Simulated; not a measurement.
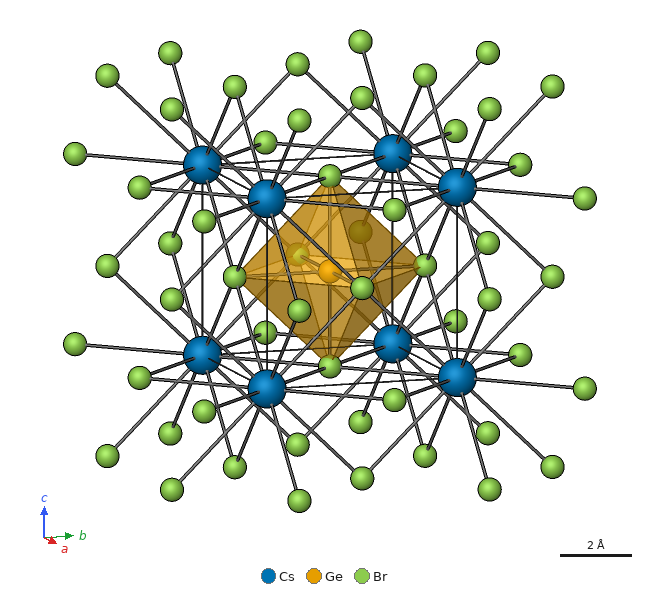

Crystal structure, polyhedral style, seen slightly off an axis. The box is the conventional unit cell; atoms on or close to its faces, edges and corners are drawn wherever they repeat. Some atoms of the next cells are drawn as well.

CsGeBr₃, space group P4/mmm (No. 123), a = 5.716 Å, b = 5.716 Å, c = 5.498 Å, α = 90.00°, β = 90.00°, γ = 90.00°. The structure was taken from a structure listed in the Materials Project. The cell was then strained or its atoms displaced on purpose. A calculation with the program used it as input.

This one geometry was computed with an electronic-structure code (DFT, plane waves, PAW) at three levels of theory: PBE, r2SCAN and HSE06. It was relaxed with r2SCAN and then strained.

> How does the band gap change with the level of theory?

PBE: a gap of 0.73 eV, direct; r2SCAN: a gap of 0.86 eV, direct; HSE06: a gap of 1.22 eV, direct.

> Collect the results in a table.

| level | cutoff (eV) | k-mesh of the run's cell | gap (eV) | pressure (GPa) |
| --- | --- | --- | --- | --- |
| PBE | 420 | 6×6×6 | 0.73 | -0.3 |
| r2SCAN | 500 | 6×6×6 | 0.86 | -1.2 |
| HSE06 | 420 | 4×4×4 | 1.22 | -0.7 |

Gaps are taken on the k-mesh, the band path or extra points of each run.

Wall-clock times with 5 atoms in the input: PBE single point, 1.1 s; r2SCAN single point, 3 s; HSE06 single point, 35 s. They ran on 4 threads of AMD EPYC 9R45 (Zen 5). Each time covers all that its run computed. The hosts were shared with other jobs. The program was a development build.
